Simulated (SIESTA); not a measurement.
# A series of single points on TaP

System: TaP (I4₁md, 4 atoms in the cell).
Method: Kohn-Sham DFT of a periodic cell, LDA, PseudoDojo 0.4 standard, converted to PSML, no spin polarisation (SIESTA 5.4.2).

The 7 runs differ only in the geometry, by an even scaling of the cell at fixed fractional positions. The structure derives from a Materials Project entry.

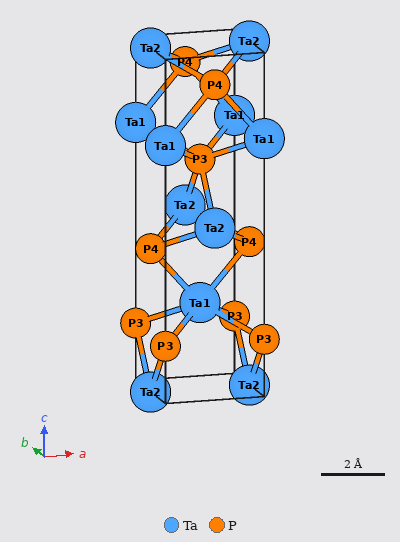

Figure 1. The structure of run 4 (ball-and-stick view of the cell 2 times as large as that of the calculation, set on its symmetry axes, seen slightly off an axis; atoms are numbered from 1 in the order of the input). An atom can appear more than once, as a periodic image.

## Input of run 4
```
SystemName                      TaP
SystemLabel                     TaP
NumberOfSpecies                 2
NumberOfAtoms                   4
%block ChemicalSpeciesLabel
  1  73 Ta
  2  15 P
%endblock ChemicalSpeciesLabel

LatticeConstant                 1.0 Ang
%block LatticeVectors
    -1.6624996000     1.6624996000     5.7006965200
     1.6624996000    -1.6624996000     5.7006965200
     1.6624996000     1.6624996000    -5.7006965200
%endblock LatticeVectors
AtomicCoordinatesFormat         Fractional
%block AtomicCoordinatesAndAtomicSpecies
     0.7495844200     0.7495844200     0.0000000000  1  Ta
     0.4995844200     0.9995844200     0.5000000000  1  Ta
     0.1664175700     0.1664175700     0.0000000000  2  P
     0.9164175700     0.4164175700     0.5000000000  2  P
%endblock AtomicCoordinatesAndAtomicSpecies

%block kgrid.MonkhorstPack
   11   0   0  0.0
    0  11   0  0.0
    0   0  11  0.0
%endblock kgrid.MonkhorstPack
XC.Functional                   LDA
XC.Authors                      PW92
PAO.BasisSize                   DZP
PAO.EnergyShift                 0.003 Ry
Mesh.Cutoff                     800 Ry
OccupationFunction              FD
ElectronicTemperature           0.05 eV
MaxSCFIterations                120
SCF.MustConverge                false
SCF.Mixer.Method                Pulay
SCF.Mixer.Weight                0.25
SCF.Mixer.History               8
SCF.DM.Tolerance                5.0e-05
SCF.H.Tolerance                 1.0e-03 eV
WriteForces                     true
Charge.Mulliken                 end
%block PAO.Basis
  Ta 5
  n=5 0 2
    3.138 0.000
  n=6 0 2
    7.656 0.000
  n=5 1 2
    3.782 0.000
  n=6 1 1
    7.656
  n=5 2 2
    7.124 0.000
%endblock PAO.Basis
```

Command:
```bash
siesta TaP.fdf > TaP.out 2>&1
```

Lattice vectors (Å) and fractional positions of run 4:
```
  -1.662500    1.662500    5.700697
   1.662500   -1.662500    5.700697
   1.662500    1.662500   -5.700697
Ta  0.749584  0.749584  0.000000
Ta  0.499584  0.999584  0.500000
P   0.166418  0.166418  0.000000
P   0.916418  0.416418  0.500000
```

Run 5 differs from it as follows:
```diff
-    -1.6624996000     1.6624996000     5.7006965200
-     1.6624996000    -1.6624996000     5.7006965200
-     1.6624996000     1.6624996000    -5.7006965200
+    -1.6735098520     1.6735098520     5.7384505773
+     1.6735098520    -1.6735098520     5.7384505773
+     1.6735098520     1.6735098520    -5.7384505773
```

## Results, with one run withheld

```csv
run,volume per atom (Å³),"free energy per atom, from the lowest run given (meV)",pressure (GPa)
1,14.811,7.26,6.34
2,15.126,0.00,1.15
3,15.441,2.44,−3.52
4,15.756,13.58,−7.72
5,16.071,?,?
6,16.386,58.46,−14.82
7,16.702,90.64,−17.83
```

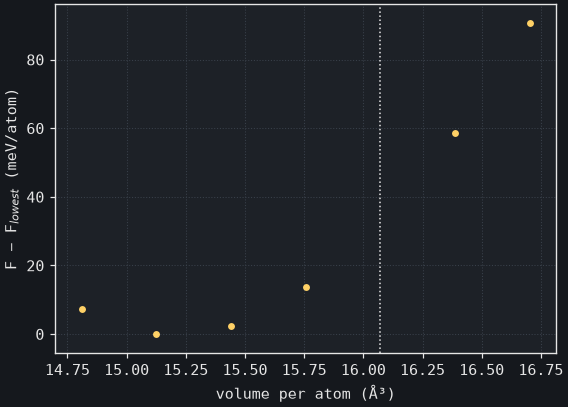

Figure 2. Free energy per atom of the runs given; the dotted line marks run 5.

Fit the runs given and predict run 5.

A cubic polynomial in V^(−2/3) (the Birch–Murnaghan form), fitted to the 6 runs given, misses them by at most 0.02 meV per atom. With x = V^(−2/3) − 0.15962 Å⁻², it reads F = 10.2 − 6230.7 x + 9.2209e+05 x² + 1.2897e+06 x³ (meV per atom). At run 5 it gives 32.55 meV per atom, and the run itself gives 32.54. The slope of the fit gives a pressure −dF/dV of −11.47 GPa there, and the run prints −11.47 GPa. The fit has its minimum at 15.199 Å³ per atom, where V d²F/dV² gives 233 GPa. Cell shape and fractional positions are held, so this is the stiffness under even scaling; the relaxed bulk modulus wasn't computed.

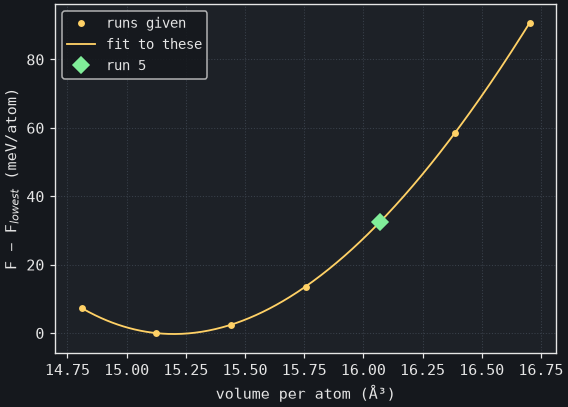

Figure 3. The fit and the withheld run.

## Some lines of the output (run 5)
```
[...]
outcell: Cell volume (Ang**3)        :     64.2852
stepf: Fermi-Dirac step function
siesta: Etot    =     -3923.502496
siesta: FreeEng =     -3923.505473
        iscf     Eharris(eV)        E_KS(eV)     FreeEng(eV)     dDmax    Ef(eV) dHmax(eV)
siesta: E_KS(eV) =            -3927.8576
siesta: E_KS - E_eggbox =     -3927.8576
siesta: Etot    =     -3927.857585
siesta: FreeEng =     -3927.862029
siesta:         Fermi =      -4.882016
siesta: Cell volume =         64.285227 Ang**3
    Orbital volume contribution        =           4.067345 eV
```

Notes: Points of doubt noted for this run: mulliken charges of long orbitals. Spin–orbit coupling is left out, which matters for Ta. With a small basis of atomic orbitals these values can differ much from converged plane-wave results.

Time and hardware: 6 of the runs behind this (LDA single point; inputs of 4 atoms) needed 3.2 to 3.6 min of wall time each (median 3.4 min), on one thread of Arm Neoverse V2. Launch command of the longest: `siesta < TaP.fdf > TaP.out 2>&1`. The hosts were shared, so the times are rough.
